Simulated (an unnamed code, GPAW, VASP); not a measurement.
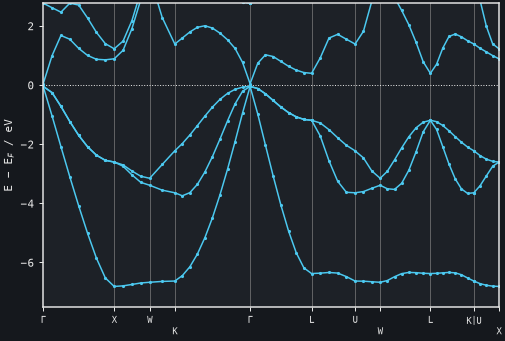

Band structure. Energies are counted from the Fermi level. The path has few k points, so lines between them are rough.

Question: Which of these calculations gave it?
A. Al₂O₃, space group R3m (No. 160), 5 atoms in the primitive cell (a = 3.002 Å, c = 17.300 Å (hexagonal axes)); TB-mBJ
B. bcc K, space group Im-3m, 1 atom in the primitive cell (cubic a = 5.395 Å); PBE
C. HfO₂, space group P4_2/nmc (No. 137), 6 atoms in the cell (a = 3.558 Å, c = 5.172 Å (tetragonal axes)); PBE
D. zincblende GaSb, space group F-43m (No. 216), 2 atoms in the primitive cell (cubic a = 6.118 Å); PBE

Answer: D. The bands leave a gap. The gap along this path is 0.09 eV and direct: both edges lie at Γ. It is not wide against the smearing used. Three bands meet at the valence-band top at Γ: it is triply degenerate (spin aside). The direct gaps are 3.49 eV at X, 3.61 eV at U and 0.09 eV at Γ. A face-centred cubic lattice: the path Γ–X–W–K–Γ–L–U–W–L–K|U–X runs through the special points of its Brillouin zone.

Level of theory: PBE, GPAW PAW data sets (gpaw-data 1.2.1), no spin polarisation, no spin-orbit coupling, 6×6×6 k mesh, Fermi-Dirac smearing of 0.05 eV; code GPAW 26.7.0.

Spin-orbit coupling is left out, which matters for Sb and can close so small a gap. LDA, GGA and most meta-GGA functionals understate gaps.

Wall times: PBE band structure in the unnamed code, 1.3 s on 2 threads. The hosts were shared with other jobs. One program was a development build of the unnamed code.
